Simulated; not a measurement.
**W: single-point calculation (part 2 of 2)**

W (slab, 12 atoms in the cell); DFT PBEsol, scalar-relativistic, plane waves, PAW, no spin polarisation; cutoff 420 eV, 9×9×1 k-mesh, Gaussian smearing of 0.1 eV. The structure derives from an entry of the Crystallography Open Database. It belongs to a series of runs on one base structure; here: (1 1 1) slab cut from the bulk.

Geometry of the input (Å; fractional positions):
```
4.4609  0.0000  0.0000
-2.2305  3.8633  0.0000
0.0000  0.0000  25.0164
W  0.6667  0.3333  0.2998
W  0.3333  0.6667  0.3362
W  0.0000  0.0000  0.3726
W  0.6667  0.3333  0.4090
W  0.3333  0.6667  0.4454
W  0.0000  0.0000  0.4818
W  0.6667  0.3333  0.5182
W  0.3333  0.6667  0.5546
W  0.0000  0.0000  0.5910
W  0.6667  0.3333  0.6274
W  0.3333  0.6667  0.6638
W  0.0000  0.0000  0.7002
```

Output, continued
```
  k-point 0: bands = ["-66.4032", "-66.3806", "-66.3364", "-66.3107", "-66.2429", "-66.2413", "-66.2317", "-66.2247", "-66.2197", "-66.1531", "-66.0031", "-66.0030", "-30.9581", "-30.9581", "-30.9396", "-30.9382", "-30.9320", "-30.9320", "-30.9142", "-30.9142", "-30.8419", "-30.8366", "-30.8366", "-30.7280", "-30.6832", "-30.6832", "-30.6547", "-30.5898", "-30.5741", "-30.5741", "-30.4909", "-30.4909", "-30.4550", "-30.3875", "-30.3279", "-30.3279", "-30.2329", "-30.1794", "-30.1719", "-30.1719", "-30.1656", "-30.0348", "-30.0298", "-30.0298", "-29.9319", "-29.9319", "-29.9285", "-29.9285", "-1.5857", "-0.3988", "1.1634", "2.0561", "2.0561", "2.7920", "2.9312", "2.9312", "3.7889", "3.8031", "4.0339", "4.0339", "4.2113", "4.4305", "4.4305", "4.4514", "4.4514", "4.8159", "4.8159", "4.8873", "4.8873", "4.9501", "5.0640", "5.1657", "5.1657", "5.7210", "5.7210", "6.0301", "6.0968", "6.0968", "6.4115", "6.4115", "6.4689", "6.4689", "6.7230", "7.2337", "7.5327", "8.6248", "9.0113", "9.2178", "9.2178", "9.2380", "9.2380", "9.8004", "9.8004", "9.8061", "9.8061", "10.1447", "10.1447", "10.5545", "10.5545", "10.7356", "10.7356"]
  k-point 1: bands = ["-66.3985", "-66.3769", "-66.3353", "-66.3102", "-66.2429", "-66.2425", "-66.2322", "-66.2252", "-66.2212", "-66.1566", "-66.0046", "-66.0045", "-31.0518", "-31.0282", "-30.9714", "-30.9700", "-30.9540", "-30.9516", "-30.8727", "-30.8665", "-30.8256", "-30.8026", "-30.7907", "-30.7355", "-30.6819", "-30.6650", "-30.6606", "-30.5808", "-30.5626", "-30.5439", "-30.4801", "-30.4635", "-30.4423", "-30.3905", "-30.3194", "-30.3074", "-30.2335", "-30.1860", "-30.1688", "-30.1685", "-30.1430", "-30.0590", "-30.0351", "-30.0297", "-29.9561", "-29.9463", "-29.9308", "-29.9273", "-1.3903", "-0.2337", "1.2464", "2.1725", "2.1806", "2.6710", "2.9465", "3.0412", "3.4491", "3.6373", "3.6503", "4.0901", "4.1066", "4.1891", "4.2854", "4.5093", "4.5794", "4.6051", "4.8140", "4.9883", "5.1383", "5.2384", "5.2560", "5.2658", "5.3796", "5.7469", "5.7534", "6.0992", "6.1370", "6.2406", "6.4126", "6.4822", "6.5694", "6.6188", "6.8097", "7.3180", "7.6011", "8.6640", "8.9997", "9.0675", "9.0722", "9.1369", "9.1609", "9.3534", "9.5443", "9.8069", "9.8768", "10.0376", "10.0674", "10.1796", "10.3127", "10.5162", "10.6026"]
  k-point 2: bands = ["-66.3853", "-66.3668", "-66.3329", "-66.3089", "-66.2473", "-66.2441", "-66.2348", "-66.2256", "-66.2225", "-66.1665", "-66.0085", "-66.0084", "-31.1526", "-31.0700", "-31.0561", "-31.0431", "-30.9812", "-30.9704", "-30.9014", "-30.8789", "-30.7903", "-30.7525", "-30.7496", "-30.7093", "-30.6485", "-30.6304", "-30.6180", "-30.5440", "-30.5311", "-30.4961", "-30.4505", "-30.4451", "-30.4162", "-30.4079", "-30.2973", "-30.2760", "-30.2326", "-30.1689", "-30.1622", "-30.1608", "-30.1207", "-30.1163", "-30.0595", "-30.0306", "-29.9956", "-29.9800", "-29.9279", "-29.9242", "-0.8312", "0.2366", "1.4703", "2.4762", "2.5121", "2.5219", "2.6978", "3.0911", "3.2073", "3.3438", "3.3645", "3.6666", "4.0655", "4.1439", "4.2430", "4.3256", "4.5407", "4.6905", "4.6953", "5.1335", "5.1547", "5.3446", "5.5605", "5.6104", "5.6862", "5.7744", "5.9776", "6.0847", "6.1829", "6.3564", "6.6136", "6.7240", "6.8552", "6.9695", "7.2013", "7.6169", "7.7804", "8.3120", "8.3554", "8.7662", "8.8310", "8.9101", "9.0249", "9.1592", "9.1678", "9.2196", "9.5035", "9.6702", "9.7929", "9.9665", "10.0909", "10.2958", "10.4351"]
  k-point 11: bands = ["-66.3394", "-66.3394", "-66.3299", "-66.2990", "-66.2699", "-66.2699", "-66.2248", "-66.2248", "-66.2098", "-66.2098", "-66.0184", "-66.0183", "-31.1562", "-31.1369", "-31.1369", "-31.0268", "-31.0268", "-31.0267", "-30.9898", "-30.9765", "-30.9765", "-30.7482", "-30.7482", "-30.5921", "-30.5794", "-30.5794", "-30.5584", "-30.4908", "-30.4908", "-30.4468", "-30.4112", "-30.4112", "-30.3759", "-30.3110", "-30.3110", "-30.2715", "-30.2585", "-30.1979", "-30.1979", "-30.1548", "-30.0664", "-30.0664", "-30.0498", "-30.0099", "-30.0099", "-29.9812", "-29.9525", "-29.9525", "1.5967", "1.6233", "1.6233", "2.4155", "2.4478", "2.4478", "2.5997", "2.5997", "2.8793", "3.2468", "3.7016", "3.7016", "4.6117", "4.6117", "4.7452", "4.7715", "4.7715", "4.8774", "5.0220", "5.3313", "5.3313", "5.3856", "5.3856", "5.5964", "5.5975", "5.5975", "5.6573", "5.7493", "5.7493", "5.9323", "6.6167", "6.6167", "6.6817", "6.7529", "6.7529", "6.9185", "7.9803", "8.1751", "8.1751", "8.2265", "8.4248", "8.4248", "8.5316", "8.6329", "8.6329", "8.8937", "8.8937", "9.0181", "9.3234", "9.3234", "9.6848", "9.9118", "10.2629"]
```

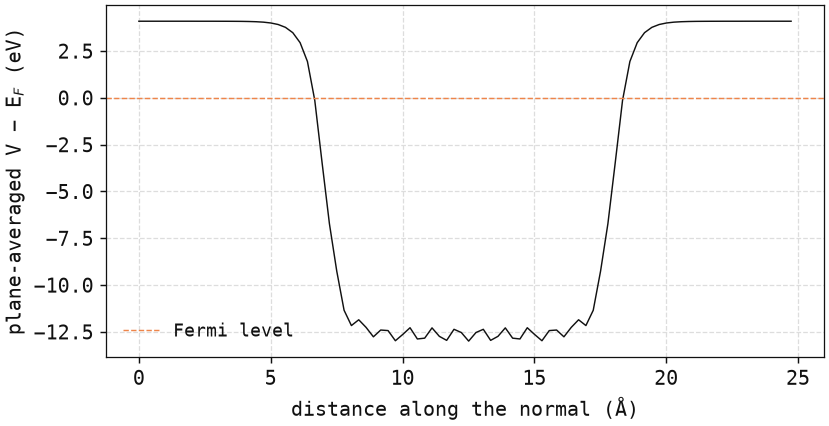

Plane average of the electrostatic potential energy of an electron across the cell, from the Fermi level. The vacuum level lies 4.09 eV above the Fermi level.

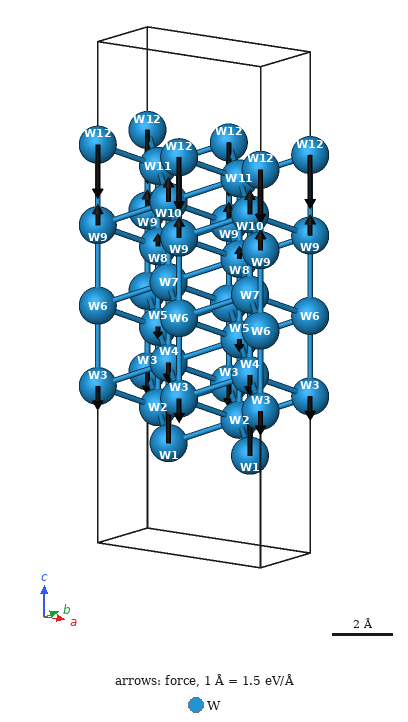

Forces on the atoms as black arrows (ball-and-stick view of the 2 × 1 repeat of the cell, with the vacuum cut short, seen slightly off an axis; atoms are numbered from 1 in the order of the input); the smallest are left out. The largest act on W1, W12 (2.77 eV/Å); W3, W10 (1.26 eV/Å); W4, W9 (1.09 eV/Å). The geometry is not a stationary point of this energy.

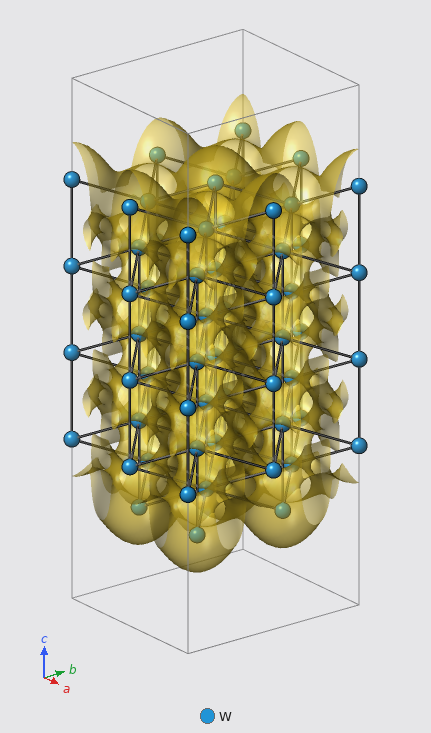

Isosurface of the valence electron density at 0.3 e/Å³ (yellow), seen slightly off an axis. Sticks mark near contacts. At this value the density is joined into sheets; it holds about 90 % of the electrons treated as valence (semicore included). On the grid the lowest density along these lines, outside the cores, is 0.42 e/Å³ (W–W, 2.73 Å). The plotted fields are those of the smooth pseudo-waves, so they aren't physical inside the PAW spheres.

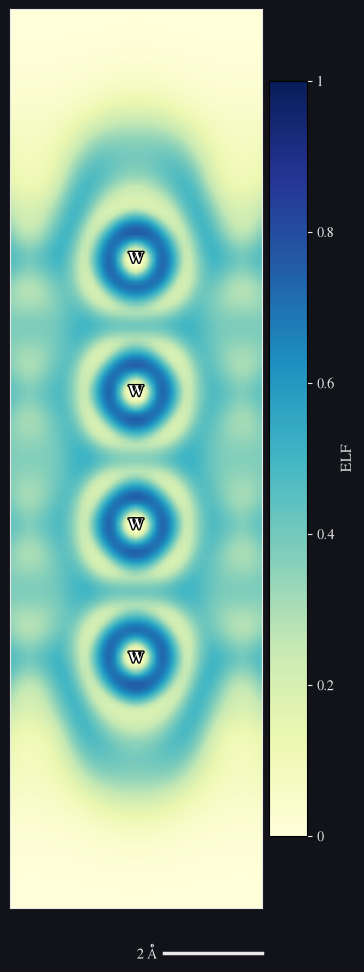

ELF on the (010) plane of the calculation cell, a cut from vacuum to vacuum. The section cuts through W sites. W–W (2.73 Å): the ELF is about 0.40 at the midpoint, which marks nearly free electrons, as in a simple metal. The strong features right at W lie inside the PAW spheres (semicore, d or f shells) and say nothing about bonding.

Time and hardware: the PBEsol single point behind this (12 atoms in its input) took 37 s (wall time) on 2 threads of AMD EPYC 7R43 (Zen 3), with a peak memory of 1 GiB. The command was `dft run input.yaml --threads 2 --pin off --max-ram 5120MiB --backend cpu --events-out ev --progress --plain --runs-dir out`. The host was shared with other jobs. The program was a development build.
